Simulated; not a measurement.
## Band-structure calculation, with input and output: ReB2 (part 1 of 2)

System: ReB2 (slab, 24 atoms in the cell).
Method: DFT PBE, scalar-relativistic, plane waves, PAW, no spin polarisation.

The structure derives from an entry of the Crystallography Open Database. It belongs to a series of runs on one base structure; here: bands of the relaxed slab.

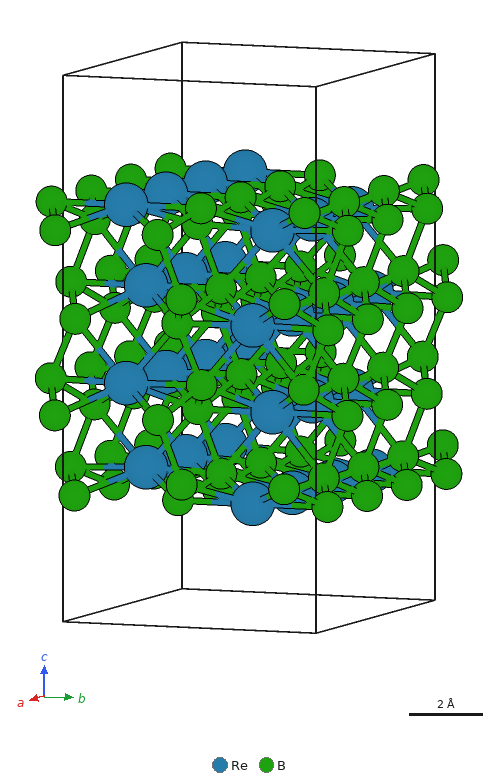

The input geometry (ball-and-stick view of the 3 × 1 repeat of the cell, with the vacuum cut short, seen slightly off an axis; bonded neighbours outside the cell are drawn too). An atom can appear more than once, as a periodic image.

Key numbers:

```csv
quantity,value
outcome,converged
electrons treated,168
free energy,−89440.9594 eV
"work function, top face",4.76 eV
"work function, bottom face",4.76 eV
Fermi energy,5.169 eV
gap on the k-point mesh,none (metallic)
work function (upper face),4.76 eV
largest force (length of the vector),0.011 eV/Å
hardware,"4 threads of Arm Neoverse V2, 24 GiB of memory available, shared host"
wall time,5 min (CPU time 20 min)
peak memory,3.3 GiB
```

Remarks:

Spin–orbit coupling is left out, which matters for Re.

Input:
```yaml
crystal:
  lattice:
    - [2.9098657157, 0.0, 0.0]
    - [0.0, 7.4967640949, 0.0]
    - [0.0, 0.0, 23.4000587714]
  atoms:
    - { symbol: Re, position: [0.0, 0.75, 0.3266814528] }
    - { symbol: B, position: [0.0, 0.4548477149, 0.3269141864] }
    - { symbol: B, position: [0.0, 0.0451522851, 0.3269141864] }
    - { symbol: Re, position: [0.5, 0.25, 0.356651508] }
    - { symbol: B, position: [0.5, 0.9525113937, 0.353085531] }
    - { symbol: B, position: [0.5, 0.5474886063, 0.353085531] }
    - { symbol: Re, position: [0.5, 0.75, 0.4284014302] }
    - { symbol: B, position: [0.5, 0.4539295172, 0.4281378737] }
    - { symbol: B, position: [0.5, 0.0460704828, 0.4281378737] }
    - { symbol: Re, position: [0.0, 0.25, 0.4625446276] }
    - { symbol: B, position: [0.0, 0.9516982806, 0.4642476141] }
    - { symbol: B, position: [0.0, 0.5483017194, 0.4642476141] }
    - { symbol: Re, position: [0.0, 0.75, 0.5374553716] }
    - { symbol: B, position: [0.0, 0.4516982825, 0.5357523851] }
    - { symbol: B, position: [0.0, 0.0483017175, 0.5357523851] }
    - { symbol: Re, position: [0.5, 0.25, 0.571598568] }
    - { symbol: B, position: [0.5, 0.9539295119, 0.5718621258] }
    - { symbol: B, position: [0.5, 0.5460704881, 0.5718621258] }
    - { symbol: Re, position: [0.5, 0.75, 0.643348491] }
    - { symbol: B, position: [0.5, 0.4525113975, 0.6469144702] }
    - { symbol: B, position: [0.5, 0.0474886025, 0.6469144702] }
    - { symbol: Re, position: [0.0, 0.25, 0.6733185483] }
    - { symbol: B, position: [0.0, 0.9548477102, 0.6730858149] }
    - { symbol: B, position: [0.0, 0.5451522898, 0.6730858149] }
basis:
  ecutwfc: 420
kpoints:
  mp_grid: { grid: [12, 5, 1] }
  band_path:
    path: [[0.5, 0, 0], [0, 0, 0], [0, 0.5, 0], [0.5, 0.5, 0], [0, 0, 0]]
    npoints: 12
hamiltonian:
  xc: pbe
scf:
  occupations: { method: gaussian, width: 0.1 }
  n_extra_bands: 54
output:
  forces: true
  eigenvalues: true
  populations: true
  fatbands: true
efield:
  axis: 3
  dipole_correction: true
  ramp_width: 0.04
```

Launched with:
```bash
dft run input.yaml --threads 4 --pin off --max-ram 10240MiB --backend cpu --events-out ev --progress --plain --runs-dir out
```

What the program printed:
```
scf.n_extra_bands = 54 over 84 filled bands (N_el = 168.0): the run solves 138 bands
Engine: dft, aarch64-unknown-linux-gnu
Pseudopotentials: kind: paw
Pseudopotential: Re, paw, valence charge 15, recommended cutoff 420 eV (normal), Re.paw
Pseudopotential: B, paw, valence charge 3, recommended cutoff 420 eV (normal), B.paw
Functional definition: PBE
  parameter kappa = 0.804
  parameter beta = 0.06672455060314922
  exchange = pbe_x(kappa = kappa, mu = beta*pi^2/3)
  correlation = pbe_c(beta = beta)
Crystal: 24 atoms, lattice volume = 510.462 Å³
Basis set: ecut = 420 eV, 9975 PW (Γ), exchange–correlation on 40×108×320 points (8 copies of the dense FFT grid, shifted against one another)
Bands: 138, of which v1, the nominal top of the filled ones, is band 84 counted from 1 (83 counted from 0)
Symmetry: 4 space group operations
k-points: 21 of 60
Non-local potential: Re, projectors of the file, l = 0: 3, l = 1: 2, l = 2: 2, l = 3: 1
Non-local potential: B, projectors of the file, l = 0: 2, l = 1: 2, l = 2: 1
PAW form: soft (Blöchl's): semilocal exchange-correlation on the pseudo side does not see the compensation charge
PAW one-centre angular grid: Re, 590 points (default); XC on 64 Gauss nodes
PAW one-centre angular grid: B, 110 points (default); XC on 64 Gauss nodes
Initial density: superposition of atomic densities (neutral atoms: chi_scale 0, normalization atom), corrected by the library's trained network
Initial wavefunctions: pseudopotential atomic-orbital guess
Functional: x = pbe(κ = 0.804, μ = 0.2195149727645171), c = pbe(β = 0.06672455060314922)
SCF iter   1: F=—  HF=-89441.120125 eV  |F-HF|=—  |Δ(HF+E_count)|=         —  Δρ=9.87e-3  dr2=3.09e0  ethr=1.77e-3  p=-0.000 e·Å  D=-2.73e-10 V/Å  ΔV_dip=0.00 eV  dr2_dipole=8.95e-7  V_vac-E_F(+/−)=4.78/4.78 eV  ⟨swp⟩=7.5  Hψ=13020  notcnv=0  defer=639
efield: sawtooth ramp at fractional position 0.9800 (placed from the atoms, in the widest stretch of the axis that holds none; the zero of the levels goes with the place), width 0.0400; the density the first Hamiltonian is built on has a dipole p = -0.000 e·Å; the dipole correction subtracts the counter field D = -2.73e-10 V/Å, which shifts the + side's vacuum level by +0.00 eV against the − side's; the planar-averaged density in the ramp window peaks in size at 3.4e-5 e/Å³
preconditioner: auto → LDOS  [metal: Δε(μ)=0.008 eV  Ē_g=10.745 eV  σ=0.100 eV  W_gap=0.04  n_scr=78 (ndim 8)  ℏωp=16.8 eV  f_vac=0.509  D(μ)=7.88/eV (n_scr^D=34)  β→1.0]
SCF iter   2: F=—  HF=-89440.982195 eV  |F-HF|=—  |Δ(HF+E_count)|=   1.38e-1  Δρ=3.90e-3  dr2=2.55e-1  ethr=1.77e-3  p=0.000 e·Å  D=2.49e-6 V/Å  ΔV_dip=-0.00 eV  dr2_dipole=1.82e-7  V_vac-E_F(+/−)=4.73/4.73 eV  ⟨swp⟩=2.0  Hψ=3477  notcnv=0  defer=966
SCF iter   3: F=—  HF=-89440.961576 eV  |F-HF|=—  |Δ(HF+E_count)|=   2.06e-2  Δρ=1.01e-3  dr2=1.65e-2  ethr=1.52e-4  p=-0.000 e·Å  D=-1.63e-7 V/Å  ΔV_dip=0.00 eV  dr2_dipole=2.40e-8  V_vac-E_F(+/−)=4.77/4.77 eV  ⟨swp⟩=2.8  Hψ=3442  notcnv=0  defer=973
SCF iter   4: F=—  HF=-89440.959872 eV  |F-HF|=—  |Δ(HF+E_count)|=   1.70e-3  Δρ=2.74e-4  dr2=7.55e-4  ethr=9.82e-6  p=0.000 e·Å  D=5.93e-7 V/Å  ΔV_dip=-0.00 eV  dr2_dipole=1.71e-9  V_vac-E_F(+/−)=4.76/4.76 eV  ⟨swp⟩=2.9  Hψ=3563  notcnv=0  defer=973
SCF iter   5: F=—  HF=-89440.959931 eV  |F-HF|=—  |Δ(HF+E_count)|=   5.89e-5  Δρ=8.66e-5  dr2=5.85e-5  ethr=4.49e-7  p=0.000 e·Å  D=6.75e-7 V/Å  ΔV_dip=-0.00 eV  dr2_dipole=1.27e-11  V_vac-E_F(+/−)=4.76/4.76 eV  ⟨swp⟩=2.9  Hψ=3751  notcnv=0  defer=973
SCF iter   6: F=—  HF=-89440.959398 eV  |F-HF|=—  |Δ(HF+E_count)|=   5.32e-4  Δρ=3.54e-5  dr2=1.03e-5  ethr=3.48e-8  p=0.000 e·Å  D=3.90e-7 V/Å  ΔV_dip=-0.00 eV  dr2_dipole=2.91e-11  V_vac-E_F(+/−)=4.76/4.76 eV  ⟨swp⟩=2.8  Hψ=4281  notcnv=0  defer=932
SCF iter   7: F=—  HF=-89440.959410 eV  |F-HF|=—  |Δ(HF+E_count)|=   1.15e-5  Δρ=1.35e-5  dr2=3.16e-6  ethr=6.14e-9  p=0.000 e·Å  D=1.60e-7 V/Å  ΔV_dip=-0.00 eV  dr2_dipole=1.02e-13  V_vac-E_F(+/−)=4.76/4.76 eV  ⟨swp⟩=3.3  Hψ=3643  notcnv=0  defer=932
SCF iter   8: F=—  HF=-89440.959410 eV  |F-HF|=—  |Δ(HF+E_count)|=   6.42e-7  Δρ=5.34e-6  dr2=3.91e-7  ethr=1.88e-9  p=0.000 e·Å  D=5.13e-8 V/Å  ΔV_dip=-0.00 eV  dr2_dipole=2.84e-14  V_vac-E_F(+/−)=4.76/4.76 eV  ⟨swp⟩=2.8  Hψ=3881  notcnv=0  defer=932
SCF iter   9: F=-89440.959411 eV  HF=-89440.959411 eV  |F-HF|=9.74e-9  |Δ(HF+E_count)|=   6.92e-8  Δρ=1.74e-6  dr2=4.84e-8  ethr=5.95e-11  p=0.000 e·Å  D=1.32e-8 V/Å  ΔV_dip=-0.00 eV  dr2_dipole=3.36e-15  V_vac-E_F(+/−)=4.76/4.76 eV  ⟨swp⟩=20.0  Hψ=21081  notcnv=0
SCF 1 converged in 9 iterations: F = -89440.959411 eV  dr2 = 4.84e-8
  greatest PAW one-centre occupation: 1.000 electrons in one spin orbital (limit 2), on the Re atom at site 15 (counted from 0), in its partial waves of l = 0
```

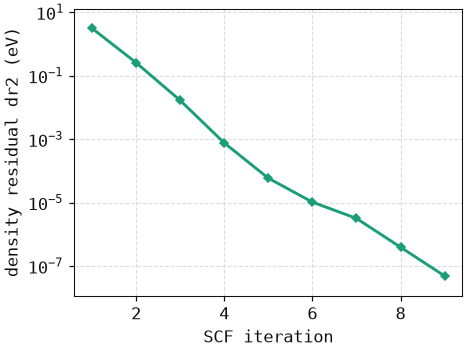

Convergence of the self-consistent field: density residual dr2 against the SCF iteration. The residual falls at every step.

```
NSCF: frozen V_eff on 49 k-points
efield: sawtooth ramp at fractional position 0.9800 (kept from the solve that this one continues, or follows in the run), width 0.0400; the density the first Hamiltonian is built on has a dipole p = 0.000 e·Å; the dipole correction subtracts the counter field D = 1.32e-8 V/Å, which shifts the + side's vacuum level by -0.00 eV against the − side's; the planar-averaged density in the ramp window peaks in size at 1.4e-7 e/Å³
SCF converged after 9 iterations
Free energy (F): -89440.959411 eV
Harris-Foulkes:  -89440.959411 eV  (|F-HF|=9.74e-9)
Internal energy: -89440.928646 eV  (E = F + TS)
E sigma→0 (E₀):  -89440.944028 eV
Entropy (-TS):   -0.030765 eV (-1.282 meV/atom)
Fermi energy:    5.169031 eV
Dipole field:    D = -0.000000 V/Å  (p = -0.000000 e·Å, saw-weighted, corrected)
Work function:   Φ+ = 4.7602 eV   Φ− = 4.7602 eV
Levels:          The Fermi level and band energies are counted from a zero that moves with the ramp; work functions are not
--- Per-component energies (eV) ---
  E_band       = -2949.413164
  E_kinetic    = 5119.396197
  E_local      = -162564.089596  (includes V_loc(G=0)·N_el)
  E_nonlocal   = 566.916899
  E_hartree    = 79081.476119
  E_xc         = -3749.492441
  E_vxc        = -3047.434166  (∫ρ·V_xc dr)
  E_paw        = -70528.051455  (= ΣΔE_a)
  E_vpaw       = -1187.086329  (= ΣTr[D̂ρ^β])
  E_aug_tail   = -0.000640  (compensation charges beyond the density's cutoff)
  E_efield     = 0.000000  (sawtooth field / dipole correction)
  E_vefield    = -0.000000  (∫n·V_field dr)
  E_ewald      = 62632.916272
  E_smearing   = -0.030765  (= −TS)
  E_closure    = -0.000000  (closes the sum)
  Σ components = -89440.959411   (vs F -89440.959411, Δ=0.00e0)
--- Forces (eV/Å), atoms counted from 1 ---
  atom   1  Re     0.00000000     0.00000000     0.01102011
  atom   2  B      0.00000000    -0.00422478     0.00720399
  atom   3  B      0.00000000     0.00422478     0.00720399
  atom   4  Re     0.00000000     0.00000000     0.00870040
  atom   5  B      0.00000000    -0.00236092    -0.00794549
  atom   6  B      0.00000000     0.00236092    -0.00794549
  atom   7  Re     0.00000000     0.00000000     0.00048909
  atom   8  B      0.00000000     0.00838024     0.00265325
  atom   9  B      0.00000000    -0.00838024     0.00265325
  atom  10  Re     0.00000000     0.00000000    -0.00391375
  atom  11  B      0.00000000     0.00186959     0.00193358
  atom  12  B      0.00000000    -0.00186959     0.00193358
  atom  13  Re     0.00000000     0.00000000     0.00391278
  atom  14  B      0.00000000     0.00186897    -0.00193378
  atom  15  B      0.00000000    -0.00186897    -0.00193378
  atom  16  Re     0.00000000     0.00000000    -0.00048749
  atom  17  B      0.00000000     0.00838171    -0.00265319
  atom  18  B      0.00000000    -0.00838171    -0.00265319
  atom  19  Re     0.00000000     0.00000000    -0.00869903
  atom  20  B      0.00000000    -0.00236197     0.00794558
  atom  21  B      0.00000000     0.00236197     0.00794558
  atom  22  Re     0.00000000     0.00000000    -0.01102118
  atom  23  B      0.00000000    -0.00422407    -0.00720442
  atom  24  B      0.00000000     0.00422407    -0.00720442
  max |Σ_I F_I| component: 7.00e-9 eV/Å
--- Band table (eV; the first three rows and the last of 21) ---
```
